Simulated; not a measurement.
System: C, space group P6_3/mmc (No. 194).

Input file:
```
crystal:
  lattice:
    - [2.511563552, 0.0, 0.0]
    - [-1.255781776, 2.1750778393, 0.0]
    - [0.0, 0.0, 4.1803567998]
  atoms:
    - { symbol: C, position: [0.3333333333, 0.6666666667, 0.0627318024] }
    - { symbol: C, position: [0.6666666667, 0.3333333333, 0.5627318024] }
    - { symbol: C, position: [0.3333333333, 0.6666666667, 0.4372681976] }
    - { symbol: C, position: [0.6666666667, 0.3333333333, 0.9372681976] }
basis:
  ecutwfc: 420
kpoints:
  mp_grid: { grid: [12, 12, 6] }
hamiltonian:
  xc: pbe
scf:
  occupations: { method: fixed }
output:
  eigenvalues: true
phonons:
  method: dfpt
  dielectric: true
  rigid_motions: translations
  raman: true
  eigenvectors: true
```

Run as:
```bash
dft run input.yaml --threads 1 --pin off --max-ram 3072MiB --backend cpu --events-out ev --progress --plain --runs-dir out
```

How it was computed, with an electronic-structure code: static Raman activity and infrared intensity of zone-centre phonons of an insulator with atoms at rest in the given cell, summed over the level, zero field, imaginary frequencies are negative; plane waves with PAW datasets. Level: PBE, no spin polarisation.

- wave cutoff: 420 eV
- k mesh: 12×12×6
- occupations: fixed
- pressure: 0 GPa

What does the calculation give for the Raman spectrum of the zone-centre phonons?

The strongest Raman line is at 1264.7 cm⁻¹, followed by 1179.8 (42 % of it) and 1294.4 (29 % of it).

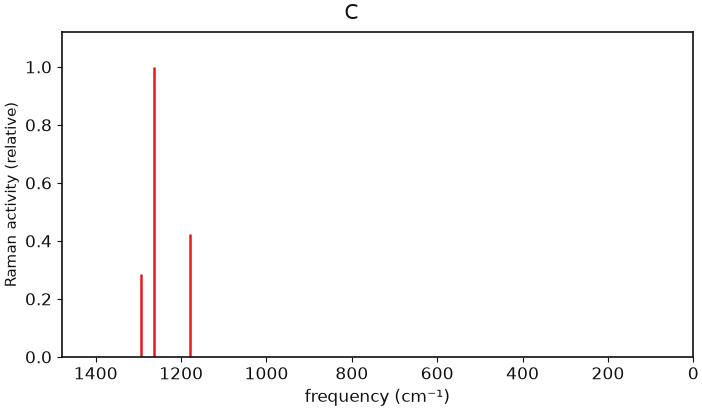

The spectrum is scaled to its strongest line. These are zero-field (TO) frequencies; inactive modes don't show.

Note: response not fully shown to be converged on the k mesh.

The PBE phonon run behind this took 10 min (wall time) on one thread of Arm Neoverse V2, with a peak memory of 2.4 GiB. The host was shared, and the program was a development build.
